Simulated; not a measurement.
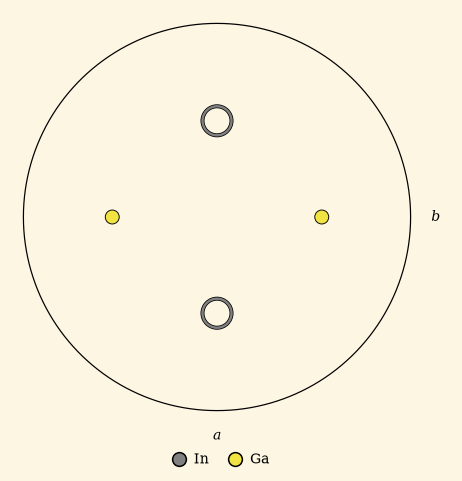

Directions from one arsenic atom at (1/2, 0, 0.768) to its bonded neighbours, in stereographic projection down c (filled: above the plane of the page or in it, open: below). Crystal: InGaAs2, the input geometry of an electronic-structure calculation (not necessarily at equilibrium). All values are computed from the atomic coordinates in the standard setting (tolerance 0.002 Å).

Neighbours are counted up to 3.18 Å for In, 2.94 Å for Ga.

```yaml
crystal:
  lattice:
    - [4.22500, 0.00000, 0.00000]
    - [0.00000, 4.22500, 0.00000]
    - [0.00000, 0.00000, 5.96215]
  atoms:
    - { symbol: In, position: [0.00000, 0.00000, 0.50000] }
    - { symbol: Ga, position: [0.50000, 0.50000, 0.00000] }
    - { symbol: As, position: [0.50000, 0.00000, 0.76848] }
    - { symbol: As, position: [0.00000, 0.50000, 0.23152] }
```

Question: How many neighbours are there, and at what angles?

Answer: 4: 2 Ga at 2.52 Å, 2 In at 2.65 Å. Angles between bonds: 106° (1×), 109° (4×), 114° (1×).

Question: What is the site's symmetry in the crystal?

Answer: Point group mm2 (C2v), order 4: one twofold axis, two mirror planes. In P-4m2, No. 115 this is Wyckoff position 2g.

Run time: a run of the LDA single point behind this (4 atoms in its input) needed 14 s (wall time) on 2 threads of Intel Xeon 6975P-C (Granite Rapids), with a peak memory of 0.65 GiB. The host was shared, so the time is rough. The program was a development build.
